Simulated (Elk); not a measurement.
## YbSb: single-point calculation (part 2 of 2)

YbSb (Fm-3m, 2 atoms in the cell); DFT, TB-mBJ exchange potential with LDA correlation, all-electron APW+lo, Dirac cores, scalar-relativistic bands, no spin polarisation (Elk 11.2.3 (patched build)); R·Gmax 8, 10×10×10 k-mesh. The structure derives from an entry of the Crystallography Open Database. The run did not end well. It belongs to a series of runs on one base structure; here: TB-mBJ exchange potential.

Geometry of the input (Å; fractional positions):
```
0.0000  2.9610  2.9610
2.9610  0.0000  2.9610
2.9610  2.9610  0.0000
Yb 0.0000  0.0000  0.0000
Sb 0.5000  0.5000  0.5000
```

INFO.OUT, continued:
```
k-point set is reduced with full crystal symmetry group
Total number of k-points :       47

Muffin-tin radius times maximum |G+k| :    8.000000000
 using average radius
Maximum |G+k| for APW functions       :    3.100775194
Maximum (1/2)|G+k|²                   :    4.807403401
Maximum |G| for potential and density :    16.00000000
Constant for pseudocharge density :   11
 order of it for each species :   18  18
 order of it for pair densities of each species (exact exchange by exxq0 0: 19) :   14  12
Radial integration step length :    4

G-vector grid sizes :     42    42    42
Number of G-vectors :    24309

Maximum angular momentum used for
 APW functions            :   10
 outer part of muffin-tin :    7
 inner part of muffin-tin :    3

Total nuclear charge    :   -121.0000000
Total core charge       :    82.00000000
Total valence charge    :    39.00000000
Total excess charge     :    0.000000000
Total electronic charge :    121.0000000

Effective Wigner radius, rₛ :   0.8842110672

Number of empty states         :     16
Total number of valence states :     36
Total number of core states    :     82

Third-order local-orbitals added for an l without core states : T
Total number of local-orbitals :     49

Using Libxc version 7.0.0
Exchange-correlation functional :    100   208    12
 mgga_x_tb09; lda_c_pw
 gradient requirement :    6
 meta-GGA
 potential-only functional

Smearing type :    3
 Fermi-Dirac
Smearing width :   0.1000000000E-02
Effective electronic temperature (K) :    315.7750248

Mixing type :    3
 Broyden mixing, J. Phys. A: Math. Gen. 17, L317 (1984)

Kohn-Sham potential initialised from atomic data

┌──────────────────────────────┐
│ Self-consistent loop started │
└──────────────────────────────┘

┌─────────────────┐
│ Loop number : 1 │
└─────────────────┘

Energies :
 Fermi                       :     0.39958245280085E-01
 sum of occupied eigenvalues :     -13032.290441116
 electron kinetic            :      22702.374803038
 core electron kinetic       :      22334.076705562
 Coulomb                     :     -42754.941795078
 Coulomb potential           :     -35006.871706973
 nuclear-nuclear             :     -1884.1882348713
 electron-nuclear            :     -46772.969771885
 Hartree                     :      5902.2162116789
 Madelung                    :     -25251.505941591
 xc potential                :     -727.79353718058
 exchange                    :      0.0000000000000
 correlation                 :      0.0000000000000
 electron entropic           :    -0.87664780925832E-04
 total energy                :     -20052.567079704

Density of states at Fermi energy :    27.14131580
 (states/Hartree/unit cell)

Estimated indirect band gap :   0.2272342302E-02
 from k-point 9 to k-point 37
Estimated direct band gap   :   0.2816827684E-01
 at k-point 6

Charges :
 core                        :    82.00000000
 valence                     :    39.00000000
 interstitial                :    4.511531556
 muffin-tins (core leakage)
  species : 1 (Yb)
   atom 1                    :    64.12773138     ( -0.5170717543E-07)
  species : 2 (Sb)
   atom 1                    :    52.36073707     (  0.4245175920E-03)
 total in muffin-tins        :    116.4884684
 total calculated charge     :    120.9989540
 total charge                :    121.0000000
 error                       :   0.1046008101E-02

Tran-Blaha '09 constant c :    1.209501431

┌─────────────────┐
│ Loop number : 2 │
└─────────────────┘

Energies :
 Fermi                       :     0.43706265251813E-01
 sum of occupied eigenvalues :     -13031.310919384
 electron kinetic            :      22553.729236856
 core electron kinetic       :      22197.875298855
 Coulomb                     :     -42753.459463057
 Coulomb potential           :     -35003.981301097
 nuclear-nuclear             :     -1884.1882348713
 electron-nuclear            :     -46773.109005963
 Hartree                     :      5903.8377777775
 Madelung                    :     -25251.468812508
 xc potential                :     -581.05885514352
 exchange                    :      0.0000000000000
 correlation                 :      0.0000000000000
 electron entropic           :    -0.54210376982112E-04
 total energy                :     -20199.730280411

Density of states at Fermi energy :    14.28014621
 (states/Hartree/unit cell)

Estimated indirect band gap :   0.4343717549E-02
 from k-point 9 to k-point 37
Estimated direct band gap   :   0.2799446827E-01
 at k-point 6

Charges :
 core                        :    82.00000000
 valence                     :    39.00000000
 interstitial                :    4.470927538
 muffin-tins (core leakage)
  species : 1 (Yb)
   atom 1                    :    64.24486012     ( -0.6992543433E-07)
  species : 2 (Sb)
   atom 1                    :    52.28421234     (  0.4362319136E-03)
 total in muffin-tins        :    116.5290725
 total calculated charge     :    120.9989467
 total charge                :    121.0000000
 error                       :   0.1053281010E-02

Tran-Blaha '09 constant c :    1.211829048

RMS change in Kohn-Sham potential (target) :    32875.11165     (  0.1000000000E-05)
Absolute change in total energy (target)   :    147.1632007     (  0.1000000000E-02)

[... loops left out ...]

┌───────────────────┐
│ Loop number : 149 │
└───────────────────┘

Energies :
 Fermi                       :     0.55617821220150
 sum of occupied eigenvalues :     -12986.007910073
 electron kinetic            :      22408.096390270
 core electron kinetic       :      22066.900170891
 Coulomb                     :     -42428.449027636
 Coulomb potential           :     -34788.036470580
 nuclear-nuclear             :     -1884.1882348713
 electron-nuclear            :     -46339.526120253
 Hartree                     :      5795.2653274878
 Madelung                    :     -25034.430792346
 xc potential                :     -606.06782976253
 exchange                    :      0.0000000000000
 correlation                 :      0.0000000000000
 electron entropic           :    -0.22730514395519E-03
 total energy                :     -20020.352864672

Density of states at Fermi energy :    74.53027087
 (states/Hartree/unit cell)

Estimated indirect band gap :   0.1324711533E-02
 from k-point 38 to k-point 8
Estimated direct band gap   :   0.7676255195E-02
 at k-point 8

Charges :
 core                        :    82.00000000
 valence                     :    39.00000000
 interstitial                :    5.515064809
 muffin-tins (core leakage)
  species : 1 (Yb)
   atom 1                    :    66.47497633     ( -0.3629220586E-06)
  species : 2 (Sb)
   atom 1                    :    49.00995886     (  0.1440886144E-02)
 total in muffin-tins        :    115.4849352
 total calculated charge     :    120.9977938
 total charge                :    121.0000000
 error                       :   0.2206230188E-02

Tran-Blaha '09 constant c :    1.178077188

RMS change in Kohn-Sham potential (target) :   0.2995538924     (  0.1000000000E-05)
Absolute change in total energy (target)   :   0.2801243681E-09 (  0.1000000000E-02)

┌───────────────────┐
│ Loop number : 150 │
└───────────────────┘

Reached self-consistent loops maximum

Energies :
 Fermi                       :     0.55617821220057
 sum of occupied eigenvalues :     -12986.007910073
 electron kinetic            :      22408.096390267
 core electron kinetic       :      22066.900170888
 Coulomb                     :     -42428.449027634
 Coulomb potential           :     -34788.036470577
 nuclear-nuclear             :     -1884.1882348713
 electron-nuclear            :     -46339.526120251
 Hartree                     :      5795.2653274879
 Madelung                    :     -25034.430792345
 xc potential                :     -606.06782976262
 exchange                    :      0.0000000000000
 correlation                 :      0.0000000000000
 electron entropic           :    -0.22730514395316E-03
 total energy                :     -20020.352864672

Density of states at Fermi energy :    74.53027087
 (states/Hartree/unit cell)

Estimated indirect band gap :   0.1324711533E-02
 from k-point 38 to k-point 8
Estimated direct band gap   :   0.7676255195E-02
 at k-point 8

Charges :
 core                        :    82.00000000
 valence                     :    39.00000000
 interstitial                :    5.515064809
 muffin-tins (core leakage)
  species : 1 (Yb)
   atom 1                    :    66.47497633     ( -0.3629217744E-06)
  species : 2 (Sb)
   atom 1                    :    49.00995886     (  0.1440886147E-02)
 total in muffin-tins        :    115.4849352
 total calculated charge     :    120.9977938
 total charge                :    121.0000000
 error                       :   0.2206230192E-02

Tran-Blaha '09 constant c :    1.178077188

┌──────────────────────────────┐
│ Self-consistent loop stopped │
└──────────────────────────────┘

Warning : core states of species 2 leak from the muffin-tin :   0.1440886147E-02

Wrote STATE.OUT
```

File LINENGY.OUT:
```
Species : 1 (Yb), atom : 1
 APW functions :
  l = 0, energy derivative = 0 :   0.1500000000
  l = 1, energy derivative = 0 :   0.1500000000
  l = 2, energy derivative = 0 :   0.1500000000
  l = 3, energy derivative = 0 :   0.1500000000
  l = 4, energy derivative = 0 :   0.1500000000
  l = 5, energy derivative = 0 :   0.1500000000
  l = 6, energy derivative = 0 :   0.1500000000
  l = 7, energy derivative = 0 :   0.1500000000
  l = 8, energy derivative = 0 :   0.1500000000
  l = 9, energy derivative = 0 :   0.1500000000
  l = 10, energy derivative = 0 :   0.1500000000
 local-orbital functions :
  l.o. = 1, l = 0, energy derivative = 0 :   0.1500000000
  l.o. = 1, l = 0, energy derivative = 1 :   0.1500000000
  l.o. = 2, l = 1, energy derivative = 0 :   0.1500000000
  l.o. = 2, l = 1, energy derivative = 1 :   0.1500000000
  l.o. = 3, l = 2, energy derivative = 0 :   0.1500000000
  l.o. = 3, l = 2, energy derivative = 1 :   0.1500000000
  l.o. = 4, l = 3, energy derivative = 0 :   0.1500000000
  l.o. = 4, l = 3, energy derivative = 1 :   0.1500000000
  l.o. = 5, l = 3, energy derivative = 0 :   0.1500000000
  l.o. = 5, l = 3, energy derivative = 0 :   0.2744636381
  l.o. = 6, l = 0, energy derivative = 0 :   0.1500000000
  l.o. = 6, l = 0, energy derivative = 0 :   -2.021200000
  l.o. = 7, l = 1, energy derivative = 0 :   0.1500000000
  l.o. = 7, l = 1, energy derivative = 0 :   0.3739483253
  l.o. = 8, l = 3, energy derivative = 0 :   0.1500000000
  l.o. = 8, l = 3, energy derivative = 1 :   0.1500000000
  l.o. = 8, l = 3, energy derivative = 2 :   0.1500000000

Species : 2 (Sb), atom : 1
 APW functions :
  l = 0, energy derivative = 0 :   0.1500000000
  l = 1, energy derivative = 0 :   0.1500000000
  l = 2, energy derivative = 0 :   0.1500000000
  l = 3, energy derivative = 0 :   0.1500000000
  l = 4, energy derivative = 0 :   0.1500000000
  l = 5, energy derivative = 0 :   0.1500000000
  l = 6, energy derivative = 0 :   0.1500000000
  l = 7, energy derivative = 0 :   0.1500000000
  l = 8, energy derivative = 0 :   0.1500000000
  l = 9, energy derivative = 0 :   0.1500000000
  l = 10, energy derivative = 0 :   0.1500000000
 local-orbital functions :
  l.o. = 1, l = 0, energy derivative = 0 :   0.1500000000
  l.o. = 1, l = 0, energy derivative = 1 :   0.1500000000
  l.o. = 2, l = 1, energy derivative = 0 :   0.1500000000
  l.o. = 2, l = 1, energy derivative = 1 :   0.1500000000
  l.o. = 3, l = 2, energy derivative = 0 :   0.1500000000
  l.o. = 3, l = 2, energy derivative = 1 :   0.1500000000
  l.o. = 4, l = 2, energy derivative = 0 :   0.1500000000
  l.o. = 4, l = 2, energy derivative = 0 :  -0.5413675587
  l.o. = 5, l = 0, energy derivative = 0 :   0.1500000000
  l.o. = 5, l = 0, energy derivative = 0 :   0.5183187105
```

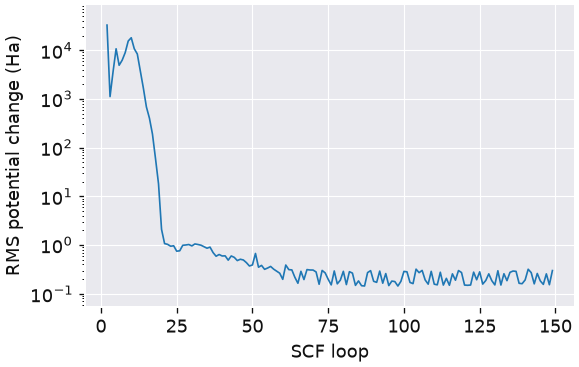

Figure 1. Convergence of the self-consistent field: RMS potential change against the SCF loop. The residual stalls near 0.2 and no longer falls.

Outcome:

| quantity | value |
| --- | --- |
| outcome | not converged |
| space group (tolerance 0.01 Å) | Fm-3m (225) |
| energy without exchange and correlation | −20020.352865 hartree |
| Fermi energy | 0.556178 hartree |
| gap on the k-point mesh | none (states at the Fermi level) |
| wall time | 11 min |
| peak memory | 0.12 GiB |

What went wrong:

The run did not converge. Its last values aren't those of a finished run. Warnings of the run: could not find 1 linearisation energies (in several loops); could not find 2 linearisation energies (in several loops).
